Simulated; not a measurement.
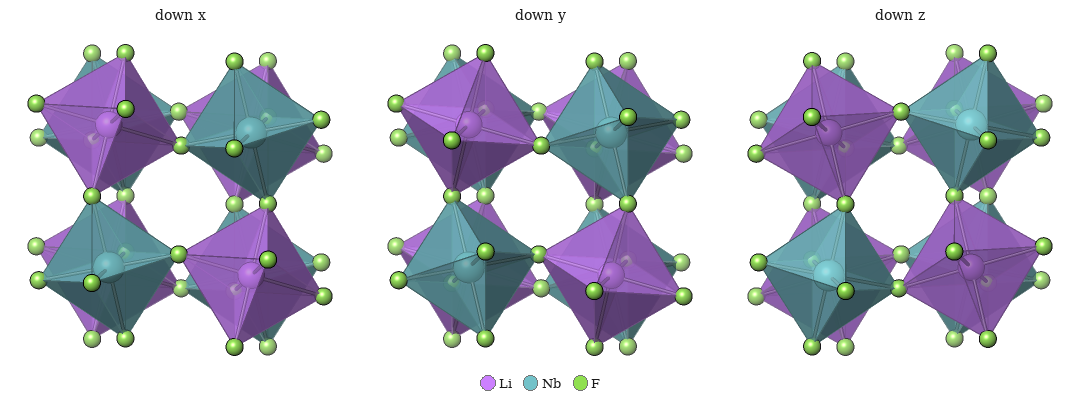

Blocks of 2 × 2 × 2 octahedra, seen down the three pseudocubic axes x, y and z (centre-to-centre directions).

LiNbF6. Coordinates: the input geometry of an electronic-structure calculation (not necessarily at equilibrium).

**Which atoms centre the octahedra, which link them, and which fill the cavities?**

Li and Nb at the centres, F at the shared corners, nothing in the cavities: a perovskite-type framework of corner-sharing octahedra with the large cavities empty (ReO3 type).

**How are the octahedra tilted about each axis, and what is the Glazer symbol?**

About x: out of phase, 12.8°; about y: out of phase, 12.8°; about z: out of phase, 12.8°. Glazer symbol a-a-a- (angles are the components of the best-fitting rigid rotation, averaged over the octahedra).

**What are the Li–F–Nb angles?**

Along x: 144.2°; along y: 144.2°; along z: 144.2°.

**How are Li and Nb ordered over the octahedra?**

Li and Nb are ordered in the rock-salt pattern: every octahedron is linked to six of the other kind.

**Which space group does the whole structure have?**

R-3 (No. 148).

The PBEsol single point behind this (16 atoms in its input) needed 3.1 s on 4 threads (processor not recorded). Command: `dft run input.yaml --threads 4 --pin off --max-ram 5120MiB --backend cpu --events-out ev --progress --plain --runs-dir out`. The program was a development build.
